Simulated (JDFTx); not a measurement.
## Run report: Li$_{2}$S, geometry relaxation (part 2 of 2)

The same run, continued: Li$_{2}$S (Fm-3m, 3 atoms in the cell); Kohn-Sham DFT of a periodic cell, BLYP, PseudoDojo-SR-PBE-0.5-standard, no spin polarisation (JDFTx 1.7.0 (patched build)); cutoff 1006.82 eV, 8×8×8 k-mesh, fermi-dirac of 0.05 eV. The structure derives from an entry of the Crystallography Open Database.

Geometry of the input (Å; fractional positions):
```
0.0000  2.8445  2.8445
2.8445  0.0000  2.8445
2.8445  2.8445  0.0000
S  0.0000  0.0000  0.0000
Li 0.7500  0.7500  0.7500
Li 0.2500  0.2500  0.2500
```

### Output, continued
```
-------------------------------------
        F =      -24.7842274184024731

LatticeMinimize: Iter:   1  F: -24.784227418402473  |grad|_K:  3.738e-03  alpha:  7.000e+00  linmin: -1.000e+00

#--- Lowdin population analysis ---
# oxidation-state S -1.169
# oxidation-state Li +0.655 +0.655

-------- Electronic minimization -----------
Will mix electronic density at each iteration.
	FillingsUpdate:  mu: +0.175857898  nElectrons: 12.000000
	FillingsUpdate:  mu: +0.168603915  nElectrons: 12.000000
SCF: Cycle:  0   F: -24.784402740094439   dF: -8.362e-04   |Residual|: 6.048e-03   |deigs|: 5.342e-03
	FillingsUpdate:  mu: +0.168594476  nElectrons: 12.000000
SCF: Cycle:  1   F: -24.784460095780958   dF: -5.736e-05   |Residual|: 1.626e-03   |deigs|: 8.619e-04
	FillingsUpdate:  mu: +0.168587033  nElectrons: 12.000000
SCF: Cycle:  2   F: -24.784465299890108   dF: -5.204e-06   |Residual|: 2.375e-04   |deigs|: 3.308e-04
	FillingsUpdate:  mu: +0.168581418  nElectrons: 12.000000
SCF: Cycle:  3   F: -24.784465389430061   dF: -8.954e-08   |Residual|: 8.218e-05   |deigs|: 3.645e-05
	FillingsUpdate:  mu: +0.168579939  nElectrons: 12.000000
SCF: Cycle:  4   F: -24.784465420723780   dF: -3.129e-08   |Residual|: 7.258e-05   |deigs|: 3.015e-05
	FillingsUpdate:  mu: +0.168579912  nElectrons: 12.000000
SCF: Cycle:  5   F: -24.784465433194754   dF: -1.247e-08   |Residual|: 2.320e-05   |deigs|: 1.129e-05
	FillingsUpdate:  mu: +0.168579873  nElectrons: 12.000000
SCF: Cycle:  6   F: -24.784465434928396   dF: -1.734e-09   |Residual|: 9.791e-06   |deigs|: 5.441e-06
	FillingsUpdate:  mu: +0.168579820  nElectrons: 12.000000
SCF: Cycle:  7   F: -24.784465435407654   dF: -4.793e-10   |Residual|: 6.429e-06   |deigs|: 4.541e-06
	FillingsUpdate:  mu: +0.168579754  nElectrons: 12.000000
SCF: Cycle:  8   F: -24.784465435583218   dF: -1.756e-10   |Residual|: 7.978e-07   |deigs|: 4.937e-06
SCF: Converged (|Delta E|<1.000000e-09 for 2 iters).

Setting wave functions to eigenvectors of Hamiltonian
# Lattice vectors:
R =
[            0       5.4467       5.4467  ]
[       5.4467            0       5.4467  ]
[       5.4467       5.4467            0  ]
unit cell volume = 323.17

# Strain tensor in Cartesian coordinates:
[    0.0132785            0            0  ]
[            0    0.0132785            0  ]
[            0            0    0.0132785  ]

# Stress tensor in Cartesian coordinates [Eh/a0^3]:
[ -2.46443e-06            0            0  ]
[            0 -2.46443e-06            0  ]
[            0            0 -2.46443e-06  ]

# Ionic positions in cartesian coordinates:
ion S  -0.000000000033776  -0.000000000033776  -0.000000000033776 1
ion Li   8.170053584606112   8.170053584606112   8.170053584606112 1
ion Li   2.723351194846187   2.723351194846187   2.723351194846187 1

# Forces in Cartesian coordinates:
force S   0.000000000000000  -0.000000000000000  -0.000000000000000 1
force Li  -0.000000000000000  -0.000000000000000   0.000000000000000 1
force Li   0.000000000000000  -0.000000000000000   0.000000000000000 1

# Energy components:
   Eewald =      -14.9143973049782499
       EH =        4.8956338601260461
     Eloc =      -15.5652178261977951
      Enl =       -7.7540334574380303
      Exc =       -6.5474963185126072
 Exc_core =        0.7388545836129595
       KE =       14.3621910278044602
-------------------------------------
     Etot =      -24.7844654355832184
       TS =        0.0000000000000001
-------------------------------------
        F =      -24.7844654355832184

LatticeMinimize: Iter:   2  F: -24.784465435583218  |grad|_K:  2.037e-04  alpha:  1.000e+00  linmin: -1.000e+00

#--- Lowdin population analysis ---
# oxidation-state S -1.166
# oxidation-state Li +0.653 +0.653

-------- Electronic minimization -----------
Will mix electronic density at each iteration.
	FillingsUpdate:  mu: +0.168579754  nElectrons: 12.000000
	FillingsUpdate:  mu: +0.168182543  nElectrons: 12.000000
SCF: Cycle:  0   F: -24.784465963732050   dF: -2.622e-06   |Residual|: 3.305e-04   |deigs|: 1.783e-05
	FillingsUpdate:  mu: +0.168182250  nElectrons: 12.000000
SCF: Cycle:  1   F: -24.784466149458531   dF: -1.857e-07   |Residual|: 9.725e-05   |deigs|: 4.795e-05
	FillingsUpdate:  mu: +0.168181774  nElectrons: 12.000000
SCF: Cycle:  2   F: -24.784466168665336   dF: -1.921e-08   |Residual|: 1.629e-05   |deigs|: 2.044e-05
	FillingsUpdate:  mu: +0.168181521  nElectrons: 12.000000
SCF: Cycle:  3   F: -24.784466169057822   dF: -3.925e-10   |Residual|: 5.234e-06   |deigs|: 4.487e-06
	FillingsUpdate:  mu: +0.168181349  nElectrons: 12.000000
SCF: Cycle:  4   F: -24.784466169174209   dF: -1.164e-10   |Residual|: 2.114e-06   |deigs|: 3.839e-06
SCF: Converged (|Delta E|<1.000000e-09 for 2 iters).

Setting wave functions to eigenvectors of Hamiltonian
# Lattice vectors:
R =
[            0      5.44984      5.44984  ]
[      5.44984            0      5.44984  ]
[      5.44984      5.44984            0  ]
unit cell volume = 323.728

# Strain tensor in Cartesian coordinates:
[    0.0138615            0            0  ]
[            0    0.0138615            0  ]
[            0            0    0.0138615  ]

# Stress tensor in Cartesian coordinates [Eh/a0^3]:
[ -1.27445e-07            0            0  ]
[            0 -1.27445e-07            0  ]
[            0            0 -1.27445e-07  ]

# Ionic positions in cartesian coordinates:
ion S  -0.000000000033795  -0.000000000033795  -0.000000000033795 1
ion Li   8.174754266120694   8.174754266120694   8.174754266120694 1
ion Li   2.724918088684368   2.724918088684368   2.724918088684368 1

# Forces in Cartesian coordinates:
force S   0.000000000000000   0.000000000000000  -0.000000000000000 1
force Li   0.000000000000000   0.000000000000000  -0.000000000000000 1
force Li   0.000000000000000   0.000000000000000   0.000000000000000 1

# Energy components:
   Eewald =      -14.9058211656314583
       EH =        4.8992333290919738
     Eloc =      -15.5764411568589107
      Enl =       -7.7539678878498020
      Exc =       -6.5469296425273509
 Exc_core =        0.7388545945357307
       KE =       14.3606057600656101
-------------------------------------
     Etot =      -24.7844661691742090
       TS =        0.0000000000000001
-------------------------------------
        F =      -24.7844661691742090

LatticeMinimize: Iter:   3  F: -24.784466169174209  |grad|_K:  1.055e-05  alpha:  1.000e+00  linmin: -1.000e+00

#--- Lowdin population analysis ---
# oxidation-state S -1.165
# oxidation-state Li +0.653 +0.653

-------- Electronic minimization -----------
Will mix electronic density at each iteration.
	FillingsUpdate:  mu: +0.168181349  nElectrons: 12.000000
	FillingsUpdate:  mu: +0.168161027  nElectrons: 12.000000
SCF: Cycle:  0   F: -24.784466170210383   dF: -6.501e-09   |Residual|: 6.345e-06   |deigs|: 2.521e-06
	FillingsUpdate:  mu: +0.168160869  nElectrons: 12.000000
SCF: Cycle:  1   F: -24.784466170866786   dF: -6.564e-10   |Residual|: 1.448e-05   |deigs|: 2.519e-06
	FillingsUpdate:  mu: +0.168160857  nElectrons: 12.000000
SCF: Cycle:  2   F: -24.784466170595245   dF: +2.715e-10   |Residual|: 2.033e-05   |deigs|: 2.631e-06
	FillingsUpdate:  mu: +0.168160967  nElectrons: 12.000000
SCF: Cycle:  3   F: -24.784466171252710   dF: -6.575e-10   |Residual|: 2.353e-06   |deigs|: 5.617e-06
	FillingsUpdate:  mu: +0.168160944  nElectrons: 12.000000
SCF: Cycle:  4   F: -24.784466171255165   dF: -2.455e-12   |Residual|: 2.435e-06   |deigs|: 4.288e-06
SCF: Converged (|Delta E|<1.000000e-09 for 2 iters).

Setting wave functions to eigenvectors of Hamiltonian
# Lattice vectors:
R =
[            0         5.45         5.45  ]
[         5.45            0         5.45  ]
[         5.45         5.45            0  ]
unit cell volume = 323.757

# Strain tensor in Cartesian coordinates:
[    0.0138914            0            0  ]
[            0    0.0138914            0  ]
[            0            0    0.0138914  ]

# Stress tensor in Cartesian coordinates [Eh/a0^3]:
[ -1.23163e-08            0            0  ]
[            0 -1.23163e-08            0  ]
[            0            0 -1.23163e-08  ]

# Ionic positions in cartesian coordinates:
ion S  -0.000000000033796  -0.000000000033796  -0.000000000033796 1
ion Li   8.174995210451723   8.174995210451723   8.174995210451723 1
ion Li   2.724998403461377   2.724998403461377   2.724998403461377 1

# Forces in Cartesian coordinates:
force S  -0.000000000000000  -0.000000000000000   0.000000000000000 1
force Li  -0.000000000000000  -0.000000000000000  -0.000000000000000 1
force Li  -0.000000000000000   0.000000000000000   0.000000000000000 1

# Energy components:
   Eewald =      -14.9053818414463191
       EH =        4.8994088672976490
     Eloc =      -15.5769955559774935
      Enl =       -7.7539712761113462
      Exc =       -6.5468971178878954
 Exc_core =        0.7388545959834132
       KE =       14.3605161568868276
-------------------------------------
     Etot =      -24.7844661712551648
       TS =        0.0000000000000001
-------------------------------------
        F =      -24.7844661712551648

LatticeMinimize: Iter:   4  F: -24.784466171255165  |grad|_K:  1.020e-06  alpha:  1.000e+00  linmin: -1.000e+00
LatticeMinimize: Converged (|Delta F|<1.000000e-06 for 2 iters).

#--- Lowdin population analysis ---
# oxidation-state S -1.165
# oxidation-state Li +0.653 +0.653

Dumping 'run.eigStats' ...
	eMin: -1.553879 at state 0 ( [ +0.000000 +0.000000 +0.000000 ] spin 0 )
	HOMO: +0.089108 at state 0 ( [ +0.000000 +0.000000 +0.000000 ] spin 0 )
	mu  : +0.168161
	LUMO: +0.222928 at state 20 ( [ +0.000000 +0.500000 +0.500000 ] spin 0 )
	eMax: +0.552219 at state 4 ( [ +0.000000 +0.000000 +0.500000 ] spin 0 )
	HOMO-LUMO gap: +0.133819
	Optical gap  : +0.158558 at state 0 ( [ +0.000000 +0.000000 +0.000000 ] spin 0 )
Done!
```

### Trajectory as extended XYZ (Å, eV, eV/Å), 5 frames, from step=0 to step=4
```
3
Lattice="0.0000 2.8445 2.8445 2.8445 0.0000 2.8445 2.8445 2.8445 0.0000" Properties=species:S:1:pos:R:3:forces:R:3 step=0 energy=-674.40938
S     0.0000    0.0000    0.0000    0.0000   0.0000   0.0000
Li    4.2668    4.2668    4.2668    0.0000   0.0000   0.0000
Li    1.4223    1.4223    1.4223    0.0000   0.0000   0.0000
3
Lattice="0.0000 2.8525 2.8525 2.8525 0.0000 2.8525 2.8525 2.8525 0.0000" Properties=species:S:1:pos:R:3:forces:R:3 step=1 energy=-674.41319
S     0.0000    0.0000    0.0000    0.0000   0.0000   0.0000
Li    4.2788    4.2788    4.2788    0.0000   0.0000   0.0000
Li    1.4263    1.4263    1.4263    0.0000   0.0000   0.0000
3
Lattice="0.0000 2.8823 2.8823 2.8823 0.0000 2.8823 2.8823 2.8823 0.0000" Properties=species:S:1:pos:R:3:forces:R:3 step=2 energy=-674.41966
S     0.0000    0.0000    0.0000    0.0000   0.0000   0.0000
Li    4.3234    4.3234    4.3234    0.0000   0.0000   0.0000
Li    1.4411    1.4411    1.4411    0.0000   0.0000   0.0000
3
Lattice="0.0000 2.8839 2.8839 2.8839 0.0000 2.8839 2.8839 2.8839 0.0000" Properties=species:S:1:pos:R:3:forces:R:3 step=3 energy=-674.41968
S     0.0000    0.0000    0.0000    0.0000   0.0000   0.0000
Li    4.3259    4.3259    4.3259    0.0000   0.0000   0.0000
Li    1.4420    1.4420    1.4420    0.0000   0.0000   0.0000
3
Lattice="0.0000 2.8840 2.8840 2.8840 0.0000 2.8840 2.8840 2.8840 0.0000" Properties=species:S:1:pos:R:3:forces:R:3 step=4 energy=-674.41968
S     0.0000    0.0000    0.0000    0.0000   0.0000   0.0000
Li    4.3260    4.3260    4.3260    0.0000   0.0000   0.0000
Li    1.4420    1.4420    1.4420    0.0000   0.0000   0.0000
```

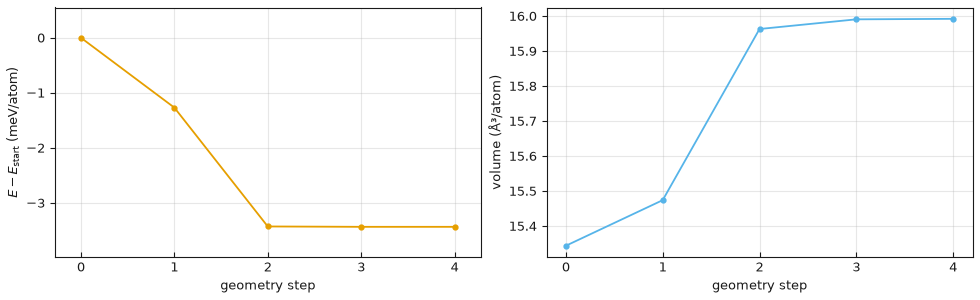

Figure 1. Progress of the relaxation, step by step (steps are counted from 0).

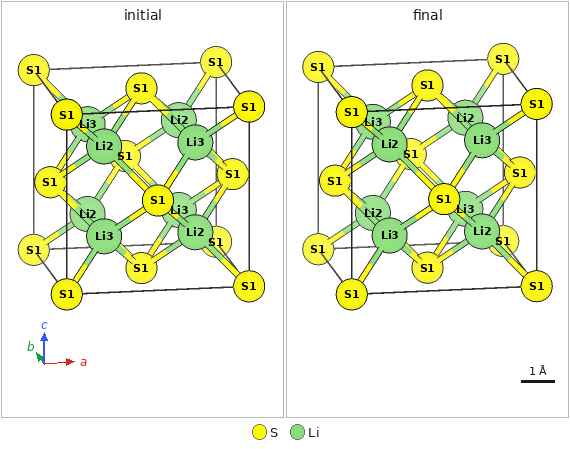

Figure 2. Before (left) and after (right) the relaxation, at one scale (ball-and-stick view of the cell 4 times as large as that of the calculation, set on its symmetry axes, seen slightly off an axis). The energy falls by 3.4 meV per atom in 4 geometry steps. All forces vanish by symmetry, so only the cell relaxes. No atom moves by more than 0.005 Å relative to the cell. The volume changes by +4.2 %, with a = b = c 5.689 → 5.768 Å (+1.4 %). Distances before and after: S1–Li2 2.463 → 2.498 Å. The space group stays Fm-3m (No. 225). (Atoms are counted from 1 in the order of the input.)

Hardware: one thread of Arm Neoverse V2. Launch command: `jdftx -c 1 -i Li2S.in -o Li2S.out`.
